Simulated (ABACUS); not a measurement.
# Run report: FeSi$_{2}$, band-structure run (part 2 of 2)

The same run, continued: FeSi$_{2}$ (P4/mmm, 3 atoms in the cell); Kohn-Sham DFT of a periodic cell, LDA, PseudoDojo NC SR 0.4.1 LDA stringent, spin-polarised (ABACUS 3.10.1); cutoff 1891.19 eV, 8×8×4 k-mesh, fermi-dirac of 0.05 eV, collinear spins. The structure derives from an entry of the Crystallography Open Database.

Geometry of the input (Å; fractional positions):
```
2.6840  0.0000  0.0000
0.0000  2.6840  0.0000
0.0000  0.0000  5.1280
Fe 0.0000  0.0000  0.0000
Si 0.5000  0.5000  0.7300
Si 0.5000  0.5000  0.2700
```

Log, continued
```
----------------------------------------------------------
     Energy           Rydberg                 eV
----------------------------------------------------------
 E_KohnSham     -269.6792293648      -3669.1741516099
 E_Harris       -269.8379179209      -3671.3332201805
 E_Fermi        1.0294983656         14.0070438538
----------------------------------------------------------

 PW ALGORITHM --------------- ION=   1  ELEC=   5--------------------------------
          total magnetism (Bohr mag/cell) = 0.0405746556851
       absolute magnetism (Bohr mag/cell) = 0.0690005241013
                        nelec for spin up = 12.0202873278
                      nelec for spin down = 11.9797126722

 Density error is 0.00076192292277
                          Error Threshold = 2.0139874042e-05
----------------------------------------------------------
     Energy           Rydberg                 eV
----------------------------------------------------------
 E_KohnSham     -269.6795438477      -3669.1784303691
 E_Harris       -269.6092458042      -3668.2219764201
 E_Fermi        1.0273134790         13.9773169462
----------------------------------------------------------

 PW ALGORITHM --------------- ION=   1  ELEC=   6--------------------------------
          total magnetism (Bohr mag/cell) = 0.0307544234472
       absolute magnetism (Bohr mag/cell) = 0.0375117026303
                        nelec for spin up = 12.0153772117
                      nelec for spin down = 11.9846227883

 Density error is 0.000106754893511
                          Error Threshold = 3.17467884487e-06
----------------------------------------------------------
     Energy           Rydberg                 eV
----------------------------------------------------------
 E_KohnSham     -269.6795867591      -3669.1790142088
 E_Harris       -269.6939950468      -3669.3750490199
 E_Fermi        1.0278666767         13.9848435881
----------------------------------------------------------

 PW ALGORITHM --------------- ION=   1  ELEC=   7--------------------------------
          total magnetism (Bohr mag/cell) = 0.0163018799506
       absolute magnetism (Bohr mag/cell) = 0.0199992361526
                        nelec for spin up = 12.00815094
                      nelec for spin down = 11.99184906

 Density error is 7.2021292584e-06
                          Error Threshold = 4.44812056294e-07
----------------------------------------------------------
     Energy           Rydberg                 eV
----------------------------------------------------------
 E_KohnSham     -269.6795990154      -3669.1791809646
 E_Harris       -269.6776681749      -3669.1529105316
 E_Fermi        1.0277857488         13.9837425067
----------------------------------------------------------

 PW ALGORITHM --------------- ION=   1  ELEC=   8--------------------------------
          total magnetism (Bohr mag/cell) = 0.0106627271031
       absolute magnetism (Bohr mag/cell) = 0.0146792107316
                        nelec for spin up = 12.0053313636
                      nelec for spin down = 11.9946686364

 Density error is 1.65950164562e-06
                          Error Threshold = 3.000887191e-08
----------------------------------------------------------
     Energy           Rydberg                 eV
----------------------------------------------------------
 E_KohnSham     -269.6795999750      -3669.1791940201
 E_Harris       -269.6820494036      -3669.2125202066
 E_Fermi        1.0277964269         13.9838877897
----------------------------------------------------------

 PW ALGORITHM --------------- ION=   1  ELEC=   9--------------------------------
          total magnetism (Bohr mag/cell) = 0.00685308706431
       absolute magnetism (Bohr mag/cell) = 0.00896947739901
                        nelec for spin up = 12.0034265435
                      nelec for spin down = 11.9965734565

 Density error is 2.25824905773e-07
                          Error Threshold = 6.91459019008e-09
----------------------------------------------------------
     Energy           Rydberg                 eV
----------------------------------------------------------
 E_KohnSham     -269.6796008022      -3669.1792052752
 E_Harris       -269.6819212229      -3669.2107762190
 E_Fermi        1.0277939025         13.9838534434
----------------------------------------------------------

 PW ALGORITHM --------------- ION=   1  ELEC=  10--------------------------------
          total magnetism (Bohr mag/cell) = 0.00455579523577
       absolute magnetism (Bohr mag/cell) = 0.00595082364957
                        nelec for spin up = 12.0022778976
                      nelec for spin down = 11.9977221024

 Density error is 6.05889908747e-08
                          Error Threshold = 9.40937107389e-10
----------------------------------------------------------
     Energy           Rydberg                 eV
----------------------------------------------------------
 E_KohnSham     -269.6796009097      -3669.1792067379
 E_Harris       -269.6789190968      -3669.1699301972
 E_Fermi        1.0277787349         13.9836470772
----------------------------------------------------------

 PW ALGORITHM --------------- ION=   1  ELEC=  11--------------------------------
          total magnetism (Bohr mag/cell) = 0.00213698033977
       absolute magnetism (Bohr mag/cell) = 0.00289722455426
                        nelec for spin up = 12.0010684902
                      nelec for spin down = 11.9989315098

 Density error is 9.55498959917e-09
                          Error Threshold = 2.52454128645e-10
----------------------------------------------------------
     Energy           Rydberg                 eV
----------------------------------------------------------
 E_KohnSham     -269.6796011425      -3669.1792099057
 E_KS(sigma->0) -269.6791697019      -3669.1733398542
 E_Harris       -269.6797578135      -3669.1813415234
 E_band         -16.7146279997       -227.4141807461
 E_one_elec     -203.8111804775      -2772.9933706002
 E_Hartree      114.9692926946       1564.2374756763
 E_xc           -42.0637510211       -572.3066931399
 E_Ewald        -138.7730994572      -1888.1048817389
 E_entropy(-TS) -0.0008628813        -0.0117401030
 E_descf        0.0000000000         0.0000000000
 E_exx          0.0000000000         0.0000000000
 E_Fermi        1.0277885614         13.9837807744
----------------------------------------------------------

 charge density convergence is achieved
 final etot is -3669.1792099 eV
 EFERMI = 13.983780774 eV
The vacuum level is 14.594631988 eV

 STATE ENERGY(eV) AND OCCUPATIONS    NSPIN == 2
SPIN UP :
 1/45 kpoint (Cartesian) = 0.0000 0.0000 0.0000 (1735 pws)
       1       -72.3131     0.00390625
       2       -38.8301     0.00390625
       3       -38.8301     0.00390625
       4       -38.7157     0.00390625
       5       0.122329     0.00390625
       6        4.85618     0.00390625
       7        6.10387     0.00390625
       8        10.3912     0.00390625
       9        12.3721     0.00390625
      10        12.5089     0.00390625
      11        12.5089     0.00390625
      12        13.4233     0.00390620
      13        18.5518    8.21273e-43
      14        18.5518    8.21273e-43
      15        20.4287    4.09238e-59
      16        21.2711    1.97349e-66
      17        22.1045    1.13793e-73
      18        22.1951    1.85911e-74
      19        23.5231    5.42049e-86
      20        23.5231    5.42049e-86
      21        25.3959        0.00000
      22        25.3959        0.00000
      23        27.9619        0.00000
      24        30.0451        0.00000

 2/45 kpoint (Cartesian) = 0.12500 0.0000 0.0000 (1735 pws)
       1       -72.3111      0.0156250
       2       -38.8508      0.0156250
       3       -38.8282      0.0156250
       4       -38.7134      0.0156250
       5       0.439815      0.0156250
       6        5.07481      0.0156250
       7        6.40744      0.0156250
       8        10.3661      0.0156250
       9        12.2368      0.0156250
      10        12.3394      0.0156250
      11        12.5679      0.0156250
      12        13.1496      0.0156250
      13        16.2887    1.49081e-22
      14        18.9873    5.41450e-46
      15        20.1578    3.68988e-56
      16        20.8323    5.10612e-62
      17        21.7372    7.04735e-70
      18        22.7897    5.08442e-79
      19        23.6090    3.89319e-86
      20        24.1484        0.00000
      21        25.0133        0.00000
      22        25.7950        0.00000
      23        28.9930        0.00000
      24        31.1330        0.00000

 3/45 kpoint (Cartesian) = 0.25000 0.0000 0.0000 (1731 pws)
       1       -72.3064      0.0156250
       2       -38.9007      0.0156250
       3       -38.8238      0.0156250
       4       -38.7078      0.0156250
       5        1.37135      0.0156250
       6        5.68938      0.0156250
       7        7.28112      0.0156250
       8        9.73980      0.0156250
       9        11.5561      0.0156250
      10        11.9913      0.0156250
      11        12.5939      0.0156250
      12        12.7144      0.0156250
      13        14.3545    9.40463e-06
      14        17.7677    2.12378e-35
      15        19.5522    6.71236e-51
      16        20.0817    1.68975e-55
      17        21.8321    1.05629e-70
      18        21.9823    5.23825e-72
      19        23.8457    3.42101e-88
      20        26.1880        0.00000
      21        26.6963        0.00000
      22        26.8363        0.00000
      23        29.9913        0.00000
      24        30.6289        0.00000

 4/45 kpoint (Cartesian) = 0.37500 0.0000 0.0000 (1732 pws)
       1       -72.3018      0.0156250
       2       -38.9503      0.0156250
       3       -38.8194      0.0156250
       4       -38.7023      0.0156250
       5        2.83071      0.0156250
       6        6.52183      0.0156250
       7        7.73116      0.0156250
       8        8.58084      0.0156250
       9        10.7210      0.0156250
      10        11.4702      0.0156250
      11        12.1317      0.0156250
      12        12.8671      0.0156250
      13        14.0822     0.00191535
      14        16.0631    1.35750e-20
      15        17.2080    1.54538e-30
      16        21.5254    4.87658e-68
      17        21.9886    4.62336e-72
      18        23.2404    6.19593e-83
      19        24.1452        0.00000
      20        26.8235        0.00000
      21        27.7550        0.00000
      22        28.3373        0.00000
      23        28.7087        0.00000
      24        28.9675        0.00000

 5/45 kpoint (Cartesian) = 0.50000 0.0000 0.0000 (1723 pws)
       1       -72.2998     0.00781250
       2       -38.9707     0.00781250
       3       -38.8176     0.00781250
       4       -38.7000     0.00781250
       5        4.12348     0.00781250
       6        6.09323     0.00781250
       7        7.00939     0.00781250
       8        9.62679     0.00781250
       9        10.2418     0.00781250
      10        10.8401     0.00781250
      11        11.9589     0.00781250
      12        12.9322     0.00781250
      13        14.1330    0.000376328
      14        15.4535    1.33957e-15
      15        16.3569    1.90586e-23
      16        21.9846    2.50302e-72
      17        22.5531    2.89019e-77
      18        24.2732        0.00000
      19        24.2989        0.00000
      20        25.5024        0.00000
      21        27.1729        0.00000
      22        28.7743        0.00000
      23        29.3698        0.00000
      24        29.9428        0.00000

 6/45 kpoint (Cartesian) = 0.12500 0.12500 0.0000 (1737 pws)
       1       -72.3092      0.0156250
       2       -38.8496      0.0156250
       3       -38.8481      0.0156250
       4       -38.7111      0.0156250
       5       0.753503      0.0156250
       6        5.29444      0.0156250
       7        6.70027      0.0156250
       8        10.4028      0.0156250
       9        11.9805      0.0156250
      10        12.2830      0.0156250
      11        12.6463      0.0156250
      12        12.8536      0.0156250
      13        16.1878    1.12297e-21
      14        17.1574    4.25011e-30
      15        19.9317    3.39494e-54
      16        21.1508    8.74456e-65
      17        21.6350    5.45054e-69
      18        23.0651    2.06488e-81
      19        23.1473    3.98735e-82
      20        23.5218    2.22809e-85
      21        25.2201        0.00000
      22        27.2861        0.00000
      23        29.4647        0.00000
      24        31.1757        0.00000

[... levels at 84 further k points ...]

------------------------------------------------------------------------------------------
 TOTAL-FORCE (eV/Angstrom)
------------------------------------------------------------------------------------------
                       Fe1         0.0000000000         0.0000000000         0.0000000000
                       Si1         0.0000000000         0.0000000000        -0.0878752661
                       Si2         0.0000000000         0.0000000000         0.0878752661
------------------------------------------------------------------------------------------

----------------------------------------------------------------
 TOTAL-STRESS (KBAR)
----------------------------------------------------------------
       -52.8417226108         0.0000000000         0.0000000000
         0.0000000000       -52.8417226108         0.0000000000
         0.0000000000         0.0000000000       -76.2547640885
----------------------------------------------------------------
 TOTAL-PRESSURE: -60.646070 KBAR

 --------------------------------------------
 !FINAL_ETOT_IS -3669.1792099056751795 eV
 --------------------------------------------
```

Standard output
```
ABACUS v3.10.1

               Atomic-orbital Based Ab-initio Computation at UStc

 dft_functional readin is: pz
 dft_functional in pseudopot file is: SLAPWNOGXNOGC
 Please make sure this is what you need
 dft_functional readin is: pz
 dft_functional in pseudopot file is: SLAPWNOGXNOGC
 Please make sure this is what you need

%%%%%%%%%%%%%%%%%%%%%%%%%%%%%%%%%%%%%%%%%%%%%%%%%%%%%%%%%%%%%%%%%%%%%%%%%%%%%%%%%%%%%%%%%%%%%%%%%%%%%%%%%
 Warning: the number of valence electrons in pseudopotential > 8 for Fe: [Ar] 3d6 4s2
 Pseudopotentials with additional electrons can yield (more) accurate outcomes, but may be less efficient.
 If you're confident that your chosen pseudopotential is appropriate, you can safely ignore this warning.
%%%%%%%%%%%%%%%%%%%%%%%%%%%%%%%%%%%%%%%%%%%%%%%%%%%%%%%%%%%%%%%%%%%%%%%%%%%%%%%%%%%%%%%%%%%%%%%%%%%%%%%%%

 UNIFORM GRID DIM        : 40 * 40 * 75
 UNIFORM GRID DIM(BIG)   : 40 * 40 * 75
 ---------------------------------------------------------
 Self-consistent calculations for electrons
 ---------------------------------------------------------
 SPIN    KPOINTS         PROCESSORS  THREADS
 2       90              4           4
 ---------------------------------------------------------
 Use plane wave basis
 ---------------------------------------------------------
 ELEMENT NATOM       XC
 Fe      1
 Si      2
 ---------------------------------------------------------
 Initial plane wave basis and FFT box
 ---------------------------------------------------------
 -------------------------------------------
 SELF-CONSISTENT :
 -------------------------------------------
 START CHARGE      : atomic
 ITER      TMAG       AMAG        ETOT/eV          EDIFF/eV         DRHO
 DA1      8.62e-01   1.23e+00  -3.66545709e+03   0.00000000e+00   9.0905e-01
 DA2     -1.77e-02   1.90e-01  -3.66644443e+03  -9.87344153e-01   2.0445e+00
 DA3      1.29e-01   2.20e-01  -3.66913468e+03  -2.69024735e+00   2.7606e-02
 DA4      1.11e-01   1.28e-01  -3.66917415e+03  -3.94748534e-02   4.8336e-03
 DA5      4.06e-02   6.90e-02  -3.66917843e+03  -4.27875917e-03   7.6192e-04
 DA6      3.08e-02   3.75e-02  -3.66917901e+03  -5.83839681e-04   1.0675e-04
 DA7      1.63e-02   2.00e-02  -3.66917918e+03  -1.66755794e-04   7.2021e-06
 DA8      1.07e-02   1.47e-02  -3.66917919e+03  -1.30554627e-05   1.6595e-06
 DA9      6.85e-03   8.97e-03  -3.66917921e+03  -1.12551792e-05   2.2582e-07
 DA10     4.56e-03   5.95e-03  -3.66917921e+03  -1.46267441e-06   6.0589e-08
 DA11     2.14e-03   2.90e-03  -3.66917921e+03  -3.16776387e-06   9.5550e-09
----------------------------------------------------------------
 TOTAL-STRESS (KBAR)
----------------------------------------------------------------
       -52.8417226108         0.0000000000         0.0000000000
         0.0000000000       -52.8417226108         0.0000000000
         0.0000000000         0.0000000000       -76.2547640885
----------------------------------------------------------------
 TOTAL-PRESSURE: -60.646070 KBAR
```

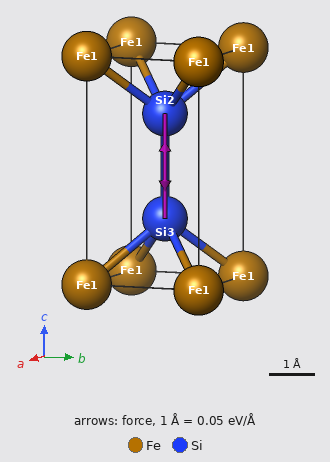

*Forces on the atoms as pink arrows (ball-and-stick view of the cell of the calculation, seen slightly off an axis; atoms are numbered from 1 in the order of the input).*

The largest act on Si2, Si3 (0.09 eV/Å). The geometry is not a stationary point of this energy.
